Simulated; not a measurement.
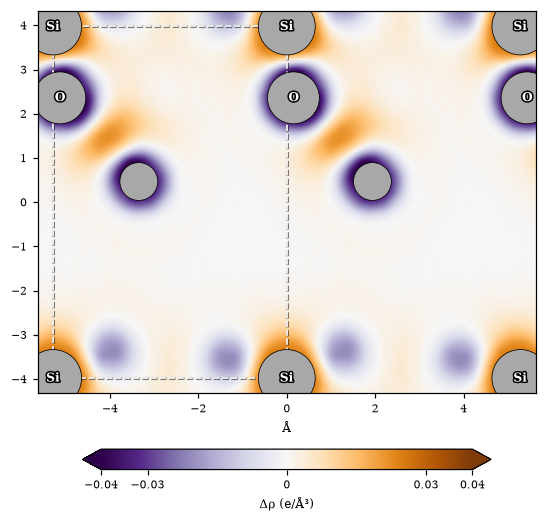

SiO$_{2}$. Difference of the valence pseudo-densities of two functionals at the same geometry, on the (101) plane of the calculation cell: LDA less r2SCAN.

Space group R32; a cell that goes back to a database of computed crystals (as listed there, or changed since), not necessarily the ambient phase.

Both computed with an electronic-structure code (plane waves, PAW), on the same k-point mesh. Grey discs cover the atomic cores.

> What does the difference map show?

Against r2SCAN, LDA gives more density around Si (+0.005 e/Å³ on average at 0.9 Å from the nucleus), less density around O (−0.021 e/Å³ on average at 0.7 Å from the nucleus) and a change of −0.010 e/Å³ at the midpoint of Si–O.

Of two timed runs behind this (inputs of 9 atoms), the shorter needed 11 s of wall time and the longer 13 s, on 4 threads of Intel Xeon Platinum 8375C (Ice Lake). The hosts were shared, so the times are rough. The program was a development build.
